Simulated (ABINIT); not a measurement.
# Optical-spectrum calculation, with input and output: TiAl (part 1 of 2)

The run: optical-spectrum calculation of TiAl (Pm-3m, 2 atoms in the cell). Method and program: Kohn-Sham DFT of a periodic cell, PBEsol, PseudoDojo NC SR PBEsol v0.4.1 standard, no spin polarisation (ABINIT 10.8.3).

The structure derives from a Materials Project entry.

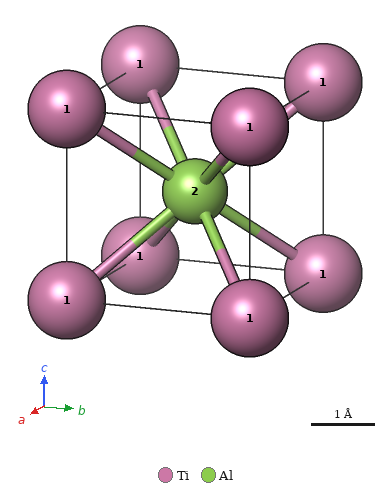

Fig. 1: The structure (ball-and-stick view of the cell of the calculation, seen slightly off an axis; atoms are numbered from 1 in the order of the input). An atom can appear more than once, as a periodic image. Near neighbours in the periodic cell (some may lie outside the picture): Ti has 8 Al at 2.75 Å; Al has 8 Ti at 2.75 Å.

## Input file
```
# Datasets
ndtset 3

# Pseudopotentials
pp_dirpath "./"
pseudos "Ti.upf, Al.upf"

# Structure
acell 3*1.0
rprim
     6.0075602927     0.0000000000     0.0000000000
     0.0000000000     6.0075602927     0.0000000000
     0.0000000000     0.0000000000     6.0075602927
ntypat 2
znucl 22 13
natom 2
typat 1 2
xred
            0.0            0.0            0.0
            1/2            1/2            1/2

# Plane-wave basis
ecut 38.0

# k points
ngkpt 12 12 12
nshiftk 1
shiftk 0.5 0.5 0.5
istwfk *1

# Exchange and correlation
ixc -116133

# Bands and occupations
occopt 3
tsmear 0.1 eV

# SCF cycle
nstep 80

# Output
iomode 3
prteig 0
prtebands 0

# Dataset 1: ground state
nband1 12
tolvrs1 1.0e-12
prtden1 1
prtwf1 0
kptopt1 1

# Dataset 2: empty bands at fixed density
iscf2 -3
getden2 1
nband2 20
nbdbuf2 4
tolwfr2 1.0e-12
nstep2 120
prtden2 0
kptopt2 1

# Dataset 3: wave functions and velocity matrix elements in the full zone
optdriver3 8
wfk_task3 "wfk_optics_fullbz"
getwfk3 2
nband3 16
kptopt3 1
prtevk3 1
inclvkb3 2
```

## File optic.abi
```
&FILES
 ddkfile_1 = 'runo_DS3_1_EVK.nc',
 ddkfile_2 = 'runo_DS3_2_EVK.nc',
 ddkfile_3 = 'runo_DS3_3_EVK.nc',
 wfkfile = 'runo_DS3_WFK.nc'
/
&PARAMETERS
 broadening = 0.007350,
 domega = 0.002,
 maxomega = 0.8,
 scissor = 0.000000,
 tolerance = 0.002
/
&COMPUTATIONS
 num_lin_comp = 1,
 lin_comp = 11,
 num_nonlin_comp = 0
/
```

Hardware: 1 thread of Arm Neoverse V1, 24 GiB of memory available, shared host.

Command:
```bash
abinit run.abi > log 2>&1
optic optic.abi > optic.log 2>&1
```

## What the program printed
```
.Version 10.8.3 of ABINIT
 DATASET    1 : space group Pm -3 m (#221); Bravais cP (primitive cubic)
================================================================================
 Values of the parameters that define the memory need for DATASET  1.
     intxc =       0    ionmov =       0      iscf =       7    lmnmax =       6
     lnmax =       6     mgfft =      36  mpssoang =       3    mqgrid =    3001
     natom =       2  nloc_mem =       1    nspden =       1   nspinor =       1
    nsppol =       1      nsym =      48    n1xccc =    2501    ntypat =       2
    occopt =       3   xclevel =       2
       mpw =        2451          nfft =       46656          nkpt =          56
================================================================================
================================================================================

 DATASET    2 : space group Pm -3 m (#221); Bravais cP (primitive cubic)
================================================================================
 Values of the parameters that define the memory need for DATASET  2.
     intxc =       0    ionmov =       0      iscf =      -3    lmnmax =       6
     lnmax =       6     mgfft =      36  mpssoang =       3    mqgrid =    3001
     natom =       2  nloc_mem =       1    nspden =       1   nspinor =       1
    nsppol =       1      nsym =      48    n1xccc =    2501    ntypat =       2
    occopt =       3   xclevel =       2
       mpw =        2451          nfft =       46656          nkpt =          56
================================================================================
================================================================================

 DATASET    3 : space group Pm -3 m (#221); Bravais cP (primitive cubic)
================================================================================
 Values of the parameters that define the memory need for DATASET  3.
     intxc =       0    ionmov =       0      iscf =       7    lmnmax =       6
     lnmax =       6     mgfft =      36  mpssoang =       3    mqgrid =    3001
     natom =       2  nloc_mem =       1    nspden =       1   nspinor =       1
    nsppol =       1      nsym =      48    n1xccc =    2501    ntypat =       2
    occopt =       3   xclevel =       2
       mpw =        2451          nfft =       46656          nkpt =          56
================================================================================
================================================================================

--------------------------------------------------------------------------------
------------- Echo of variables that govern the present computation ------------
--------------------------------------------------------------------------------
 -outvars: echo values of preprocessed input variables --------
            acell      1.0000000000E+00  1.0000000000E+00  1.0000000000E+00 Bohr
              amu      4.78800000E+01  2.69815390E+01
             ecut      3.80000000E+01 Hartree
           getden1          0
           getden2          1
           getden3          0
           getwfk1          0
           getwfk2          0
           getwfk3          2
             iscf1          7
             iscf2         -3
             iscf3          7
              ixc     -116133
           jdtset        1    2    3
                       outvar_i_n : Printing only first  50 k-points.
         kptrlatt       12    0    0      0   12    0      0    0   12
          kptrlen      7.20907235E+01
            natom           2
            nband1         12
            nband2         20
            nband3         16
           nbdbuf1          0
           nbdbuf2          4
           nbdbuf3          0
           ndtset           3
            ngfft          36      36      36
             nkpt          56
            nstep1         80
            nstep2        120
            nstep3         80
             nsym          48
           ntypat           2
                       prtocc : prtvol=0, do not print more k-points.
                       prtocc : prtvol=0, do not print more k-points.
                       prtocc : prtvol=0, do not print more k-points.
           occopt           3
        optdriver1          0
        optdriver2          0
        optdriver3          8
           prtden1          1
           prtden2          0
           prtden3          1
        prtebands           0
           prteig           0
           prtevk1          0
           prtevk2          0
           prtevk3          1
            prtwf1          0
            prtwf2          1
            prtwf3          1
            rprim      6.0075602927E+00  0.0000000000E+00  0.0000000000E+00
                       0.0000000000E+00  6.0075602927E+00  0.0000000000E+00
                       0.0000000000E+00  0.0000000000E+00  6.0075602927E+00
           shiftk      5.00000000E-01  5.00000000E-01  5.00000000E-01
          spgroup         221
           tolvrs1     1.00000000E-12
           tolvrs2     0.00000000E+00
           tolvrs3     0.00000000E+00
           tolwfr1     0.00000000E+00
           tolwfr2     1.00000000E-12
           tolwfr3     0.00000000E+00
           tsmear      3.67493222E-03 Hartree
            typat      1  2
         wfk_task1          0
         wfk_task2          0
         wfk_task3          7
                       outvars : Printing only first  50 k-points.
           xangst      0.0000000000E+00  0.0000000000E+00  0.0000000000E+00
                       1.5895319989E+00  1.5895319989E+00  1.5895319989E+00
            xcart      0.0000000000E+00  0.0000000000E+00  0.0000000000E+00
                       3.0037801464E+00  3.0037801464E+00  3.0037801464E+00
             xred      0.0000000000E+00  0.0000000000E+00  0.0000000000E+00
                       5.0000000000E-01  5.0000000000E-01  5.0000000000E-01
            znucl       22.00000   13.00000

================================================================================

 chkinp: Checking input parameters for consistency, jdtset=   1.

 chkinp: Checking input parameters for consistency, jdtset=   2.

 chkinp: Checking input parameters for consistency, jdtset=   3.

================================================================================
== DATASET  1 ==================================================================

--- !DatasetInfo
iteration_state: {dtset: 1, }
dimensions: {natom: 2, nkpt: 56, mband: 12, nsppol: 1, nspinor: 1, nspden: 1, mpw: 2451, }
cutoff_energies: {ecut:  38.0, pawecutdg:  -1.0, }
electrons: {nelect:   1.50000000E+01, charge:   0.00000000E+00, occopt:   3.00000000E+00, tsmear:   3.67493222E-03, }
meta: {optdriver: 0, ionmov: 0, optcell: 0, iscf: 7, paral_kgb: 0, }
...

 Real(R)+Recip(G) space primitive vectors, cartesian coordinates (Bohr,Bohr^-1):
 R(1)=  6.0075603  0.0000000  0.0000000  G(1)=  0.1664569  0.0000000  0.0000000
 R(2)=  0.0000000  6.0075603  0.0000000  G(2)=  0.0000000  0.1664569  0.0000000
 R(3)=  0.0000000  0.0000000  6.0075603  G(3)=  0.0000000  0.0000000  0.1664569
 Unit cell volume ucvol=  2.1681754E+02 bohr^3
 Angles (23,13,12)=  9.00000000E+01  9.00000000E+01  9.00000000E+01 degrees

 getcut: wavevector=  0.0000  0.0000  0.0000  ngfft=  36  36  36
         ecut(hartree)=     38.000   => boxcut(ratio)=   2.15947

--- Pseudopotential description ------------------------------------------------
- pspini: atom type   1  psp file is ./Ti.upf
  22.00000  12.00000  180301                  znucl, zion, pspdat
12 -116133 2 -1 1586                          pspcod,pspxc,lmax,lloc,mmax
     nproj     2     2     2

- pspini: atom type   2  psp file is ./Al.upf
  13.00000   3.00000  180301                  znucl, zion, pspdat
12 -116133 2 -1 1876                          pspcod,pspxc,lmax,lloc,mmax
     nproj     2     2     2

   2.31814420E+02                                ecore*ucvol(ha*bohr**3)
--------------------------------------------------------------------------------

================================================================================

--- !BeginCycle
iteration_state: {dtset: 1, }
solver: {iscf: 7, nstep: 80, nline: 4, wfoptalg: 0, }
tolerances: {tolvrs: 1.00E-12, }
...

     iter   Etot(hartree)      deltaE(h)  residm     vres2
 ETOT  1  -61.555804065447    -6.156E+01 1.465E-01 8.401E+01
 ETOT  2  -61.560120748264    -4.317E-03 9.179E-02 3.718E+02
 ETOT  3  -61.639144509627    -7.902E-02 1.134E-02 1.374E+01
 ETOT  4  -61.641836953765    -2.692E-03 1.108E-02 6.827E-01
 ETOT  5  -61.641959955975    -1.230E-04 2.344E-03 5.983E-02
 ETOT  6  -61.641973104859    -1.315E-05 4.069E-03 2.829E-04
 ETOT  7  -61.641973197529    -9.267E-08 1.205E-03 7.809E-07
 ETOT  8  -61.641973200299    -2.770E-09 1.502E-03 6.401E-07
 ETOT  9  -61.641973200676    -3.761E-10 7.508E-04 2.028E-08
 ETOT 10  -61.641973200707    -3.103E-11 7.119E-04 5.711E-10
 ETOT 11  -61.641973200710    -3.155E-12 3.948E-04 1.020E-11
 ETOT 12  -61.641973200708     1.748E-12 3.521E-04 1.256E-13

 At SCF step   12       vres2   =  1.26E-13 < tolvrs=  1.00E-12 =>converged.

 Cartesian components of stress tensor (hartree/bohr^3)
  sigma(1 1)=  8.11650789E-05  sigma(3 2)=  0.00000000E+00
  sigma(2 2)=  8.11650789E-05  sigma(3 1)=  0.00000000E+00
  sigma(3 3)=  8.11650789E-05  sigma(2 1)=  0.00000000E+00
```
